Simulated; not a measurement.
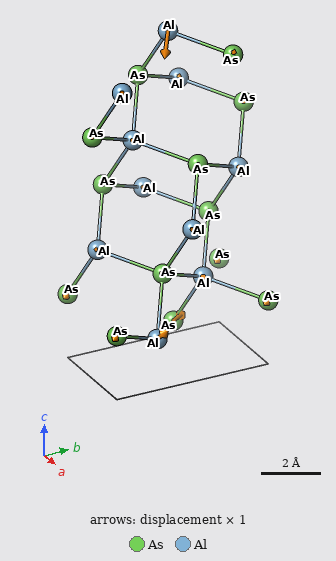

This is a relaxation of a slab of composition AlAs (cut from the F-43m phase). The starting structure is drawn; orange arrows show the displacements, at their true length.

Style: ball-and-stick. Shown: the cell of the calculation, outlined in the plane, without the vacuum (origin shifted), slightly off an axis.

Case: (2 1 0) slab, atoms relaxed. The slab is the (2 1 0) face of AlAs.

Theory: DFT PBEsol, scalar-relativistic, plane waves, PAW. (plane-wave cutoff 420 eV; k-point mesh 5 × 4 × 1; occupations gaussian; smearing width 0.05 eV; no spin polarisation; dipole correction; atoms relaxed in a fixed cell; force threshold 0.02 eV/Å; at most 60 steps)

**Which element moves most?**

Aluminium: up to 1.21 Å, against 0.88 Å for arsenic.

**Describe the change and its energy.**

Over 11 accepted moves (12 points after the start) the energy falls by 2.188 eV per cell of the calculation. The largest force component goes from 1.2 to 0.0099 eV/Å. The line search rejected the trial step at point 8 of the run, counted from 0. An Al atom moves most relative to the structure's centre: 1.21 Å at 49° to the normal (−c side). Largest moves by element: Al 1.21 Å, As 0.88 Å. The cell doesn't change. Near-neighbour distances that change, for instance: As–As 4.013 → 2.816 Å, Al–As 2.457 → 2.686 Å, Al–As 2.457 → 2.564 Å, Al–As 2.457 → 2.528 Å. Among the angles between lasting bonds that change: Al–As–Al 109.5° → 76.5°, As–Al–As 109.5° → 139.8°, Al–As–Al 109.5° → 82.3°. Cost: 16 min on 2 threads of Arm Neoverse V2, with other jobs on the host, peak memory 1.8 GiB.
